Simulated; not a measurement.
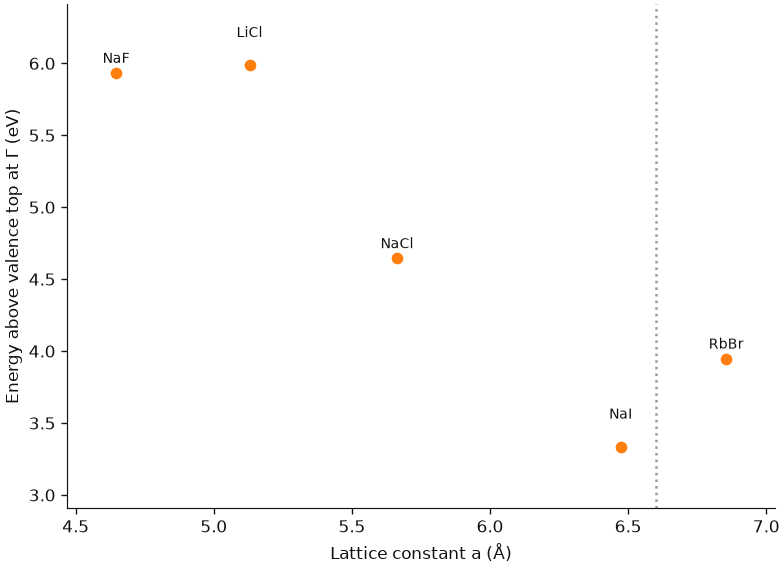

Lowest conduction level at Γ, counted from the valence-band top at Γ, for six rocksalt crystals against the lattice constant, each in its database cell. All by the program with LDA, without spin-orbit coupling, no moments; potentials: built-in PAW set (NaF, NaCl, NaI and RbBr); built-in PAW (LiCl and KBr).

| compound | a (Å) | k mesh | Γ (eV) |
| --- | --- | --- | --- |
| NaF | 4.647 | 10×10×10 | 5.93 |
| LiCl | 5.130 | 9×9×9 | 5.99 |
| NaCl | 5.663 | 8×8×8 | 4.65 |
| NaI | 6.473 | 8×8×8 | 3.33 |
| RbBr | 6.855 | 6×6×6 | 3.95 |

Q: KBr (a = 6.600 Å, dotted line) is left out. Estimate its value at Γ.

A: A straight line through the other values at Γ gives 3.77 eV. The run gives 4.03 eV at Γ, so the line misses by 0.26 eV: a straight line in the lattice constant doesn't capture this level.

Q: Does the value at Γ follow the lattice constant?

A: Loosely: it tends to fall by about 1.1 eV per Å (correlation −0.92). More than one element changes from compound to compound, so size isn't the only cause. The lowest value is 3.33 eV (NaI) and the highest 5.99 eV (LiCl).

The PAW data sets were made with another functional. LDA, GGA and most meta-GGA functionals understate gaps. Spin-orbit coupling is left out, which matters for I and Br.

Run times: 6 timed runs behind this (inputs of 2 atoms) took 1.7 to 11 s of wall time each (median 4.4 s), on 1 to 2 threads of various Arm Neoverse and Intel Xeon processors (where recorded). Launch command of the longest: `dft run input.yaml --threads 1 --pin off --max-ram 3072MiB --backend cpu --events-out ev --progress --plain --runs-dir out`. Some hosts were shared with other jobs. The program was a development build.
